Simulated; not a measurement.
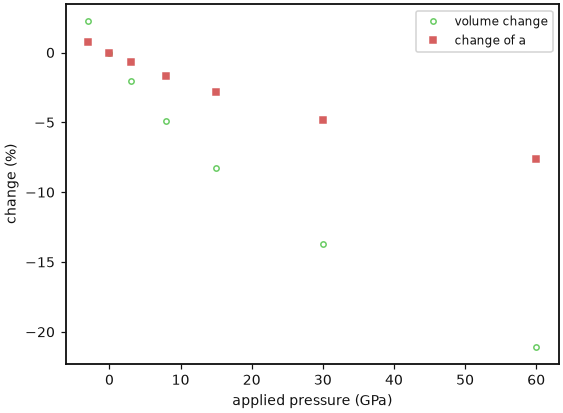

Calculation: volume, enthalpy and cell of a crystal along a series of hydrostatic pressures at zero temperature, keeping its symmetry; changes are against the given cell; the k mesh follows the cell and the gap; plane waves with PAW datasets, Γ-centred k mesh. Level: PBE, no spin polarisation.

wave cutoff 420 eV; occupations Gaussian; k mesh at zero pressure 18×18×6; smearing width at zero pressure 0.1 eV.

Cell as given: a = 2.567 Å, b = 2.567 Å, c = 8.387 Å, α = 90.00°, β = 90.00°, γ = 120.00°; 4 atoms.

Volume change and change of a against applied pressure for Cu, space group P6_3/mmc (No. 194).

The change of b equals the change of a.

The volume change falls from 2.28 % at applied pressure −3 GPa to −21.10 % at 60 GPa. The change of a falls from 0.76 % at applied pressure −3 GPa to −7.62 % at 60 GPa. The solid is metallic at every point.

Limits of the calculation: far from the equilibrium volume.

Time and hardware: 7 timed runs behind this (inputs of 4 atoms) took 51 s to 2 min of wall time each (median 56 s), on one thread of Arm Neoverse V1 or Arm Neoverse V2. Of these: PBE cell relaxation, 2 min. The hosts were shared, so the times are rough. The program was a development build.
